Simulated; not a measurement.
System: BaTiO₃, space group P4mm (No. 99).

The given structure:
```
CELL_PARAMETERS angstrom
3.98545 0.00000 0.00000
0.00000 3.98545 0.00000
0.00000 0.00000 4.20048
ATOMIC_POSITIONS crystal
Ba 0.50000 0.50000 0.59128
Ti 0.00000 0.00000 0.10842
O 0.00000 0.50000 0.06024
O 0.50000 0.00000 0.06024
O 0.00000 0.00000 0.53981
```

How it was computed, with an electronic-structure code: energy, stress and cell of a relaxed crystal along a series of strains, atoms and what the cell freedom names relaxed within the symmetry; plane waves with PAW datasets, Γ-centred k mesh; energies extrapolated to zero smearing. Level: PBE, no spin polarisation.

- wave cutoff: 420 eV
- k mesh: 8×8×6
- occupations: Gaussian
- smearing width: 0.02 eV
- strain kind: isotropic
- cell freedom: cell held, all vectors scaled

Predict the energy change against strain. The strain takes the values −4.5, −3.0, −1.5, 0.0, 1.5, 3.0, 4.5 %.

The energy rises on both sides of the starting structure, which is therefore the lowest of these points. The energy change is 116 meV/atom at strain −4.5 % and 78 meV/atom at 4.5 %; the lowest computed point is at strain 0.0 % (0 meV/atom).

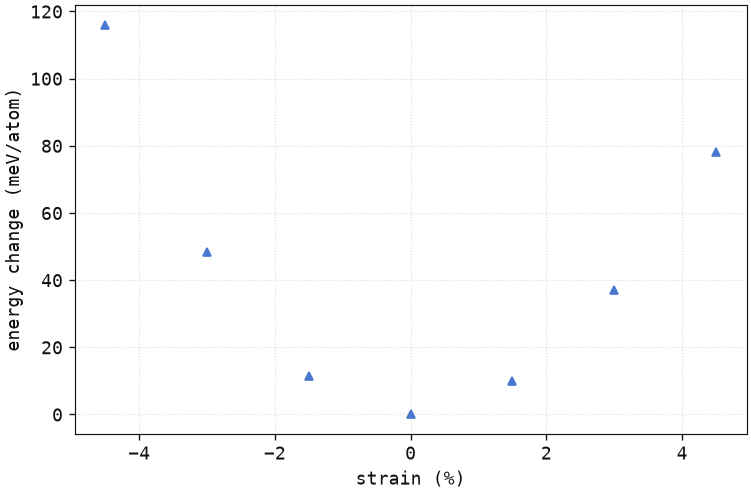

Wall-clock times with 5 atoms in the input: PBE single point, 7 s on one thread of Intel Xeon Platinum 8488C (Sapphire Rapids); PBE relaxation (6 runs), 42 to 61 s each on one thread of Arm Neoverse V2. Each time covers all that its run computed. The hosts were shared, so the times are rough. The program was a development build.
